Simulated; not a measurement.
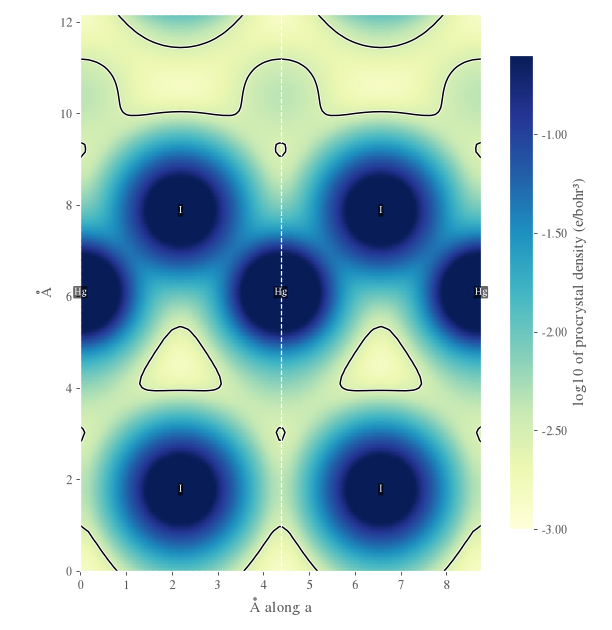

Procrystal electron density of HgI$_{2}$ in space group P4_2/nmc, computed on the section y = 0.000 (parallel to a and c; the dashed line is one cell). It is the sum of the densities of spherically averaged neutral Hartree-Fock atoms, not a self-consistent density. The black line is the 0.003 e/bohr³ contour that bounds the voids. From Rb on the atoms have core potentials, so only their outer electrons count. The usual level for crystal voids is 0.002 e/bohr³; a higher level takes in more of the interstitial space.

Source of the atomic positions: the end point of a relaxation at fixed volume with the program, DFT PBE+D3(BJ), scalar-relativistic, plane waves, PAW.

```cif
data_structure
_symmetry_space_group_name_H-M 'P4_2/nmc:1'
_symmetry_Int_Tables_number 137
_cell_length_a 4.3772
_cell_length_b 4.3772
_cell_length_c 12.1836
_cell_angle_alpha 90.000
_cell_angle_beta 90.000
_cell_angle_gamma 90.000
_cell_volume 233.44
loop_
_atom_site_label
_atom_site_type_symbol
_atom_site_symmetry_multiplicity
_atom_site_Wyckoff_symbol
_atom_site_fract_x
_atom_site_fract_y
_atom_site_fract_z
_atom_site_occupancy
Hg1 Hg 2 b 0.50000 0.50000 0.00000 1
I1 I 4 d 0.50000 0.00000 0.14660 1
```

### What share of the cell is void by this measure?

The voids take about 8.9 % of the cell (21 Å³ of 233.4 Å³) and are bounded by about 75 Å² of surface per cell.

### Are the voids connected in the whole crystal?

Where they connect, they form a two-dimensional network in layers parallel to (001).

### How low does the density fall, and where?

To about 0.0014 e/bohr³ near 0.00, 0.00, 0.00 (fractional), 2.8 Å from the nearest nucleus.

### At what density do the voids first join through the crystal?

At about 0.0022 e/bohr³, as a two-dimensional network in layers parallel to (001).

Time and hardware: the PBE+D3(BJ) fixed-volume relaxation behind this (6 atoms in its input) took 2.5 min of wall time on one thread of Intel Xeon Platinum 8375C (Ice Lake). The command was `dft run input.yaml --threads 1 --pin off --max-ram 2560MiB --backend cpu --events-out ev --progress --plain --runs-dir out`. The host was shared, and the program was a development build.
